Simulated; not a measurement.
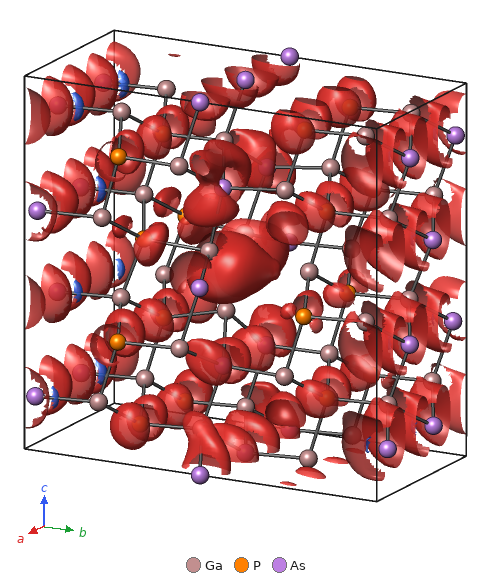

*An arsenic vacancy in Ga2AsP (64-site supercell, charge +1 at the neutral defect's positions). Change of density from the neutral defect, for each electron removed, positive where density is lost: red surfaces at +0.0015 and blue ones at −0.0015 1/Å³, in the supercell (defect at the centre) seen slightly off an axis (the regions close to the nuclei are left out). Cores are masked to 0.8 Å (Ga), 0.8 Å (P) and 0.8 Å (As).*

Host space group R3m; k mesh 2×1×1, Gaussian smearing of 0.05 eV; spin-polarised; the charge is compensated by a uniform background, with no correction for the cell's size. The host cell comes from a database of computed structures, not from a measurement. Periodic copies of the defect are only 7.9 Å apart, so its states may overlap. The defect started at one place with small seeded moments; other sites and spin states weren't tried.

The calculation used DFT PBE, scalar-relativistic, plane waves, PAW.

In a PAW calculation such maps are meaningful between the atoms, not at the nuclei.

Does the defect hold the charge?

Answer. The map is the change of the whole density, so it holds the host's screening as well as the carrier: under 10 % of it stands above the even share that like atoms far from the site hold, and under 10 % lies on the three atoms within 2.1 Å of the site, out of 63. Shares are sums over atomic cells sized by the Bader volumes. The moment goes from 0.0 to 0.2 μB; a value that isn't whole means levels partly filled under the smearing. The charged cell has no gap at its Fermi level and the moment changes by less than the charge: the charge is exchanged largely with partly filled bands or levels, so in this small cell it isn't a clean charge state of the defect, whatever the isolated defect does. The neutral cell has no gap at its Fermi level: its highest electrons sit in a partly filled band, so moments needn't be whole; PBE's narrow gaps, its spreading of carriers and the small cell can add to this.

Run times: 2.2 min (charged defect), 10 s (perfect supercell) and 110 s (neutral defect), on 8 threads of Intel(R) Xeon(R) 6975P-C (Granite Rapids) (shared host).
